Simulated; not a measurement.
**LiBr: single-point calculation**

The run: single-point calculation of LiBr (Fm-3m, 2 atoms in the cell). Method and program: DFT, r2SCAN, PAW with the program's default frozen-core files, scalar-relativistic; levels and slopes on a fine mesh, no spin polarisation.

The structure derives from an entry of the Crystallography Open Database. Figures and captions count atoms from 1; the log counts them from 0 in places.

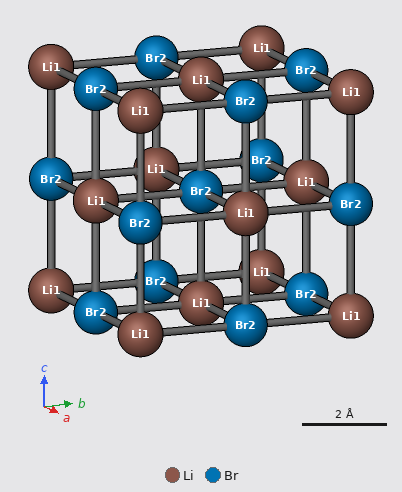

The input geometry (ball-and-stick view of the cell 4 times as large as that of the calculation, set on its symmetry axes, seen slightly off an axis; atoms are numbered from 1 in the order of the input).

Input file
```yaml
crystal:
  lattice:
    - [2.73971643042, 2.73971643042, 0.0]
    - [-2.73971643042, 2.73971643042, 0.0]
    - [0.0, 2.73971643042, 2.73971643042]
  atoms:
    - { symbol: Li, position: [0.0, 0.0, 0.0] }
    - { symbol: Br, position: [0.5, 0.5, 0.0] }
kpoints:
  mp_grid: { grid: [8, 8, 8] }
scf:
  occupations: { method: fixed }
hamiltonian:
  xc: r2scan
  pseudopotentials: { kind: paw }
output:
  forces: true
  stress: true
  eigenvalues: true
  eigenstates:
    nscf_kmesh: { grid: [12, 12, 12] }
    de_dk: true
    e_range: [-9, 15.87648533666]
checkpoint:
  write: ck
  write_wavefunctions: false
```

Run as:
```bash
dft run input.yaml --threads 1 --pin off --max-ram 3072MiB --backend cpu --events-out ev --progress --plain --runs-dir out
```

The program's output
```
Engine: dft, aarch64-unknown-linux-gnu
Pseudopotentials: kind: paw
Pseudopotential: Li, paw, valence charge 3, recommended cutoff 500 eV (meta_gga), Li.paw
Pseudopotential: Br, paw, valence charge 7, recommended cutoff 500 eV (meta_gga), Br.paw
Functional definition: r2SCAN
  parameter k0 = 0.174
  parameter k1 = 0.065
  parameter a1 = 4.9479
  exchange = r2scan_x(k0 = k0, k1 = k1, a1 = a1)
  correlation = r2scan_c
Crystal: 2 atoms, lattice volume = 41.129 Å³
Basis set: ecut = 500 eV, 1037 PW (Γ), exchange–correlation on 120×120×120 points (64 copies of the dense FFT grid, shifted against one another)
Bands: 9, of which v1, the nominal top of the filled ones, is band 5 counted from 1 (4 counted from 0)
Symmetry: 48 space group operations
Space group: Fm-3m (ITA 225), of the structure as read, at distance tolerance 3.5e-5 Å
k-points: 29 of 512
Non-local potential: Li, projectors of the file, l = 0: 3, l = 1: 2, l = 2: 1
Non-local potential: Br, projectors of the file, l = 0: 2, l = 1: 2, l = 2: 2
PAW form: soft (Blöchl's): semilocal exchange-correlation on the pseudo side does not see the compensation charge
PAW frozen core: Br, regenerated for the run's functional (the file was generated under x = pbe(κ = 0.804, μ = 0.2195149727645171), c = pbe(β = 0.06672455060314922))
PAW one-centre angular grid: Li, 302 points (default); XC on 327 of its mesh's 2665 points in the sphere
PAW one-centre angular grid: Br, 302 points (default); XC on 160 Gauss nodes
Initial density: superposition of atomic densities (neutral atoms: chi_scale 0, normalization atom), corrected by the library's trained network
Initial wavefunctions: pseudopotential atomic-orbital guess
Functional: x = r2scan, c = r2scan; τ floored in thin density (d = 2e-4 eV/Å³)
SCF iter   1: F=—  HF=-3001.445491 eV  |F-HF|=—  |Δ(HF+E_count)|=         —  Δρ=2.35e-3  dr2=2.79e-3  dr2_τ=2.81e-3  ethr=1.77e-3  ⟨swp⟩=6.1  Hψ=1725  notcnv=0  defer=51
preconditioner: auto → none  [insulator: Δε(μ)=5.880 eV  Ē_g=14.001 eV  n_scr=8 (ndim 8)  ℏωp=16.4 eV  f_vac=0.000  ε∞_Penn≈2.4]
SCF iter   2: F=—  HF=-3001.463531 eV  |F-HF|=—  |Δ(HF+E_count)|=   1.80e-2  Δρ=1.15e-3  dr2=4.91e-4  dr2_τ=2.87e-5  ethr=2.79e-5  ⟨swp⟩=3.0  Hψ=731  notcnv=0  defer=54
SCF iter   3: F=—  HF=-3001.463729 eV  |F-HF|=—  |Δ(HF+E_count)|=   1.98e-4  Δρ=1.42e-4  dr2=5.02e-6  dr2_τ=2.41e-6  ethr=4.91e-6  ⟨swp⟩=3.0  Hψ=469  notcnv=0  defer=53
SCF iter   4: F=—  HF=-3001.463739 eV  |F-HF|=—  |Δ(HF+E_count)|=   1.01e-5  Δρ=1.87e-5  dr2=5.16e-8  dr2_τ=1.13e-8  ethr=5.02e-8  ⟨swp⟩=2.0  Hψ=405  notcnv=0  defer=49
SCF iter   5: F=—  HF=-3001.463738 eV  |F-HF|=—  |Δ(HF+E_count)|=   1.07e-6  Δρ=2.03e-6  dr2=2.07e-9  dr2_τ=4.03e-10  ethr=5.16e-10  ⟨swp⟩=2.0  Hψ=406  notcnv=0  defer=7
SCF iter   6: F=—  HF=-3001.463738 eV  |F-HF|=—  |Δ(HF+E_count)|=  6.83e-10  Δρ=8.16e-7  dr2=4.18e-10  dr2_τ=1.96e-11  ethr=2.07e-11  ⟨swp⟩=2.0  Hψ=377  notcnv=0  defer=7
SCF iter   7: F=—  HF=-3001.463738 eV  |F-HF|=—  |Δ(HF+E_count)|=  1.35e-10  Δρ=2.52e-7  dr2=4.06e-11  dr2_τ=5.54e-13  ethr=4.18e-12  ⟨swp⟩=2.4  Hψ=370  notcnv=0  defer=7
SCF iter   8: F=-3001.463738 eV  HF=-3001.463738 eV  |F-HF|=1.82e-12  |Δ(HF+E_count)|=  3.64e-12  Δρ=3.05e-8  dr2=5.51e-13  dr2_τ=1.91e-14  ethr=1.00e-12  ⟨swp⟩=8.1  Hψ=1488  notcnv=0
SCF 1 converged in 8 iterations: F = -3001.463738 eV  dr2 = 5.51e-13
  greatest PAW one-centre occupation: 0.999 electrons in one spin orbital (limit 2), on the Li atom at site 0 (counted from 0), in its partial waves of l = 0
```

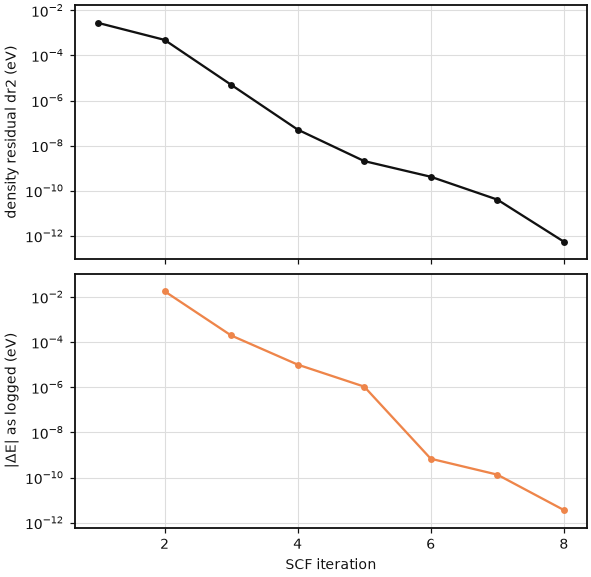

Convergence of the self-consistent field: density residual dr2 and size of the energy change against the SCF iteration. The residual falls at every step.

```
NSCF: frozen V_eff on 72 k-points
SCF converged after 8 iterations
Free energy (F): -3001.463738 eV
Harris-Foulkes:  -3001.463738 eV  (|F-HF|=1.82e-12)
Internal energy: -3001.463738 eV  (E = F + TS)
E sigma→0 (E₀):  -3001.463738 eV
Fermi energy:    1.778045 eV
--- Per-component energies (eV) ---
  E_band       = -108.451237
  E_kinetic    = 156.666324
  E_local      = -310.617100  (includes V_loc(G=0)·N_el)
  E_nonlocal   = 36.733249
  E_hartree    = 79.745643
  E_xc         = -262.308672
  E_vxc        = -130.866060  (∫ρ·V_xc dr)
  E_paw        = -2291.971856  (= ΣΔE_a)
  E_vpaw       = -26.571760  (= ΣTr[D̂ρ^β])
  E_aug_tail   = -0.000094  (compensation charges beyond the density's cutoff)
  E_vtau       = 6.712913  (kinetic-family band-sum trace: ∫τ·v_τ [+ j·A + Jᵃ·Aᵃ] dr)
  E_ewald      = -409.553038
  E_core_change = -0.158194  (= ΣΔE_core)
  E_smearing   = -0.000000  (= −TS)
  E_closure    = 0.000000  (closes the sum)
  Σ components = -3001.463738   (vs F -3001.463738, Δ=0.00e0)
--- Forces (eV/Å), atoms counted from 1 ---
  atom   1  Li     0.00000000     0.00000000    -0.00000000
  atom   2  Br     0.00000000    -0.00000000    -0.00000000
  max |Σ_I F_I| component: 4.68e-31 eV/Å
--- Stress (GPa, compression-positive) ---
        0.009810       0.000000       0.000000
       -0.000000       0.009810      -0.000000
       -0.000000      -0.000000       0.009810
  P = ⅓ Tr σ = 0.0098 GPa (0.098 kbar)
--- Band table (eV; the first three rows and the last of 29) ---
  k-point 0: bands = ["-43.8711", "-12.1589", "1.7780", "1.7780", "1.7780", "7.6562", "13.0142", "13.0142", "13.0142"]
  k-point 1: bands = ["-43.8709", "-12.0668", "1.2515", "1.5796", "1.5796", "8.4540", "12.0152", "12.5093", "13.1879"]
  k-point 2: bands = ["-43.8704", "-11.8282", "0.1712", "1.1434", "1.1434", "9.8453", "10.6762", "11.0588", "13.8359"]
  k-point 28: bands = ["-43.8697", "-11.4455", "-0.4168", "-0.4168", "0.6040", "10.6235", "11.2976", "12.0413", "12.0413"]
--- Fermi surface from the table of eigenstates not read: on its mesh, or on one of the eight of every second point, the electrons fill whole bands (an insulator's do; a metal wants a denser output.eigenstates.nscf_kmesh) ---
```

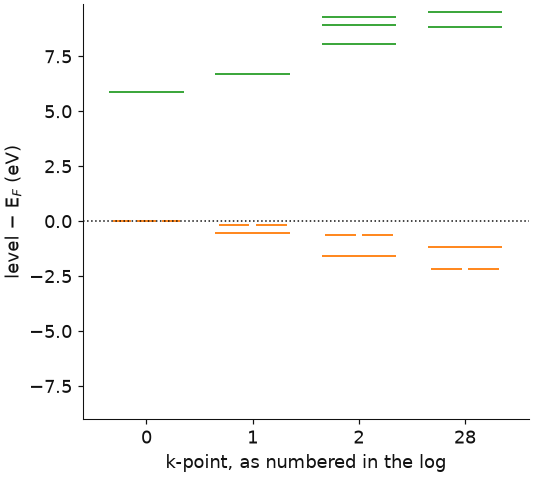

Kohn–Sham levels near the Fermi level (dotted) at the few k-points that the log prints; levels within 0.02 eV of each other stand side by side. Among these points the highest filled and lowest empty levels are 5.88 eV apart, which is the gap on the mesh.

Key numbers

```json
{"quantity": "outcome", "value": "converged"}
{"quantity": "space group (tolerance 0.01 Å)", "value": "Fm-3m (225)"}
{"quantity": "electrons treated", "value": "10"}
{"quantity": "free energy", "value": "−3001.4637 eV"}
{"quantity": "Fermi energy", "value": "1.778 eV"}
{"quantity": "gap on the k-point mesh", "value": "5.88 eV"}
{"quantity": "pressure", "value": "0.01 GPa"}
{"quantity": "largest force (length of the vector)", "value": "under 0.001 eV/Å"}
{"quantity": "hardware", "value": "1 thread of Arm Neoverse V1, 24 GiB of memory available, shared host"}
{"quantity": "wall time", "value": "5 s"}
{"quantity": "peak memory", "value": "0.39 GiB"}
```
